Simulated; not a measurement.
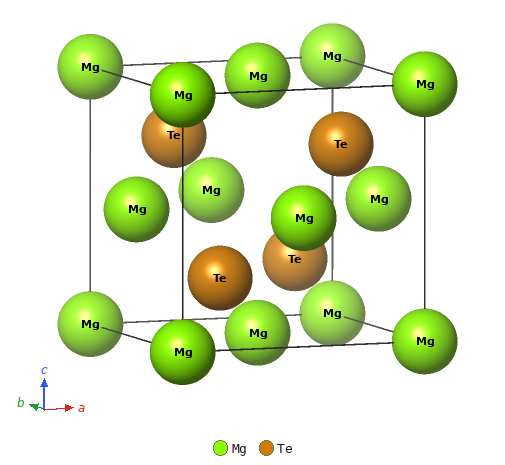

Crystal structure, spheres-only style, seen slightly off an axis. The edges of the conventional unit cell are marked.

MgTe, space group F-43m (No. 216), a = 6.09 Å, b = 6.09 Å, c = 6.09 Å, α = 90.00°, β = 90.00°, γ = 90.00°.

The calculation used an electronic-structure code, DFT, HSE06, plane waves, PAW, with a cutoff energy of 420 eV, k-points about 0.30 Å⁻¹ apart, no spin polarisation.

Question: What is the band gap, if any?

Answer: An insulator at this level, with a gap of 3.26 eV, indirect; the smallest direct gap is 4.19 eV.

Question: What is the pressure at this volume?

Answer: The computed pressure is 9.6 GPa (compressed: it would expand).

The initial geometry was a structure listed in the Materials Project. The cell was then strained or its atoms displaced on purpose. It was run through an electronic-structure code as a DFT input.

At this level of theory the cell isn't at rest (compressed, at 10 GPa), so its distances can differ from those at equilibrium, the more so the softer the solid.

Run time: the HSE06 single point behind this (2 atoms in its input) took 37 s (wall time) on 4 threads of Arm Neoverse V1, with a peak memory of 1.5 GiB. The host was shared, and the program was a development build.
